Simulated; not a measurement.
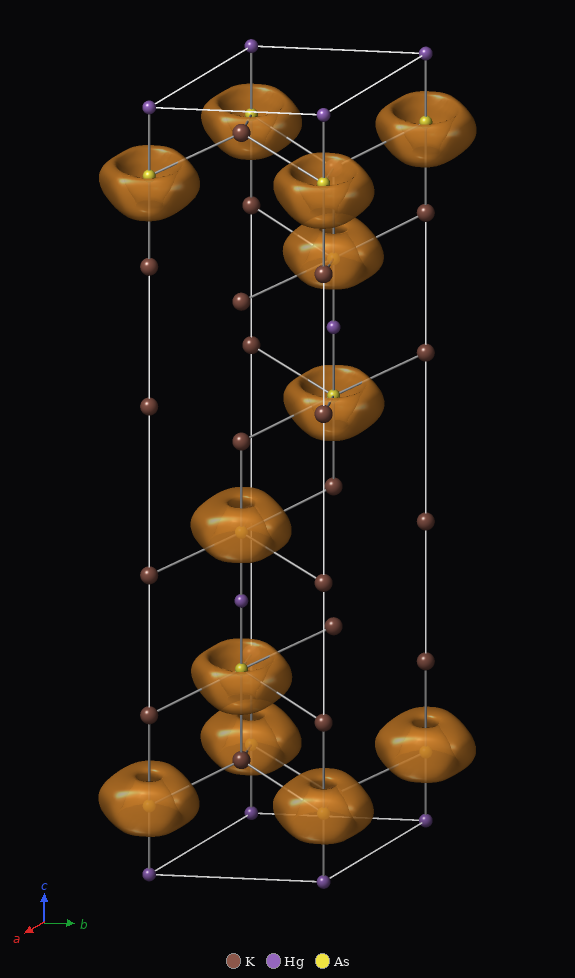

Figure. K4HgAs2. Isosurface of the ELF at 0.7 (orange), seen at an oblique angle. Only the valence region is drawn (cores and ρ < 0.01 e/Å³ removed). Sticks mark near contacts.

Space group R-3m.

These are results of DFT PBE, scalar-relativistic, plane waves, PAW, not measurements.

**Identify the bonds, lone pairs and shells in this picture.**

The ELF exceeds this value in six regions wrapped around As (the valence shell of each), counted in one cell of 21 atoms. Regions shared between cells count once. Profiles from the grid: Hg–As (2.52 Å): the ELF is about 0.45 at the midpoint. K–As (3.33 Å): the ELF is about 0.10 at the midpoint (no localised pair shows between them).

Timing: the PBE cell relaxation behind this (7 atoms in its input) took 41 s of wall time on 4 threads of Arm Neoverse V1, with a peak memory of 0.88 GiB. The host was shared, and the program was a development build.
